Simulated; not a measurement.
The coordinates of a crystal:

```xyz
18
Lattice="5.6146 0.0000 0.0000 0.0000 5.6146 0.0000 0.0000 0.0000 25.4842" Properties=species:S:1:pos:R:3 pbc="T T T"
Pt    1.4036    1.4036    8.0886
Pt    1.4036    4.2109    8.0886
Pt    4.2109    1.4036    8.0886
Pt    4.2109    4.2109    8.0886
Pt    2.8073    2.8073   10.0736
Pt    2.8073    0.0000   10.0736
Pt    0.0000    2.8073   10.0736
Pt    0.0000    0.0000   10.0736
Pt    4.2122    4.2122   12.0173
Pt    4.2122    1.4024   12.0173
Pt    1.4024    4.2122   12.0173
Pt    1.4024    1.4024   12.0173
Pt    0.0000    0.0000   13.9599
Pt    0.0000    2.8073   13.9232
Pt    2.8073    0.0000   13.9232
Pt    2.8073    2.8073   13.9218
Br    0.0000    0.0000   17.3956
H     0.0000    0.0000   15.8729
```

Question: What does this file describe?

Answer: Chemical formula HPt16Br. In the cell are 1 H, 16 Pt, 1 Br, which makes 1 formula unit. Br is coordinated by one H at 1.52 Å. H bonds to one Br at 1.52 Å. Some metal-metal contacts may not be counted. The bonds build separate HBr groups; Pt atoms get no bond from the drawing's distance rule.

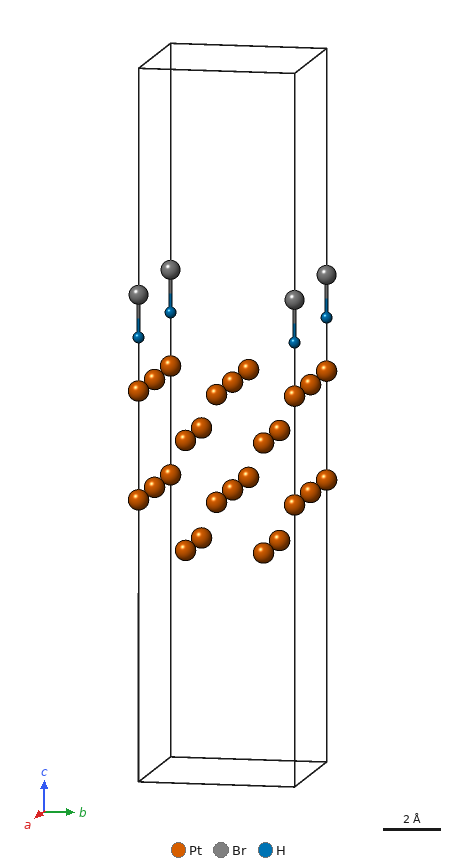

Ball-and-stick drawing of the structure, looking slightly off an axis. The edges of the simulation cell are marked. Colours: hydrogen blue, platinum orange, bromine grey.

Provenance: a structure based on an entry of the Crystallography Open Database, from which, or from its relaxed cell, a slab was cut and an adsorbate added. The atoms were relaxed in a fixed cell with DFT PBE, scalar-relativistic, plane waves, PAW, but for eight held in place.

The PBE relaxation behind this (18 atoms in its input) took 76 s of wall time on 4 threads of Intel Xeon 6975P-C (Granite Rapids), with a peak memory of 2.6 GiB. Command: `dft run input.yaml --threads 4 --pin off --max-ram 10240MiB --backend cpu --events-out ev --progress --plain --runs-dir out`. The host was shared, so the time is rough. The program was a development build.
